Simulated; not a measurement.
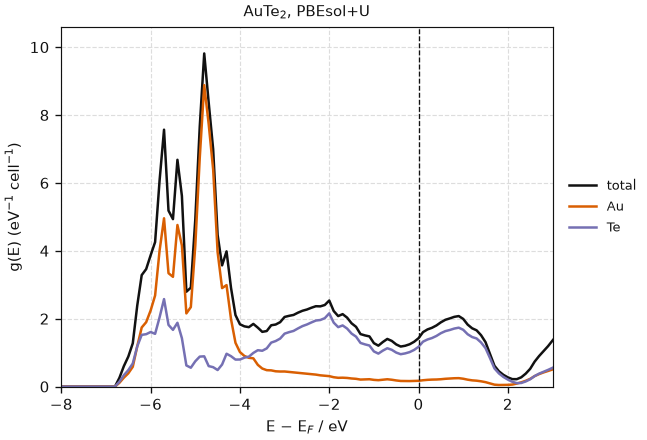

Density of states. Energies are counted from the Fermi level. The partial curves are projected on Löwdin-orthogonalised atomic shells.

Structure: AuTe2, space group C2/m, 3 atoms in the primitive cell; a = 4.22 Å, b = 4.22 Å, c = 5.07 Å, α = 90.03°, β = 90.03°, γ = 63.07°.

PBEsol, Au d U = 1 eV, built-in PAW, no spin polarisation, no spin-orbit coupling, 7×7×5 k mesh in the self-consistent step, 420 eV cutoff, Fermi-Dirac smearing of 0.05 eV.

Q: Metal or insulator, and how many states lie at the Fermi level?

A: It is a metal. The density of states at the Fermi level is about 1.5 per eV and cell (mean within 0.25 eV), or 0.49 per atom.

Q: What carries the states at the Fermi level?

A: By projected weight, the states within 0.3 eV of the Fermi level are Te (87 %) and Au (13 %).

The density of states comes from the program's own step for it, whose mesh and broadening can differ from those of the self-consistent step. U without spin polarisation on a metal has little footing. The U is typed as a test and isn't derived for this compound. Spin-orbit coupling is left out, which matters for Au and Te. The PAW data sets were made with another functional. The k mesh is thin for a metal, so its Fermi level is uncertain.

The run behind this (3 atoms in its input) needed 20 s on 2 threads of Arm Neoverse V2, with a peak memory of 0.86 GiB. The command was `dft run input.yaml --threads 2 --pin off --max-ram 5632MiB --backend cpu --events-out ev --progress --plain --runs-dir out`. The host was shared with other jobs. The program was a development build.
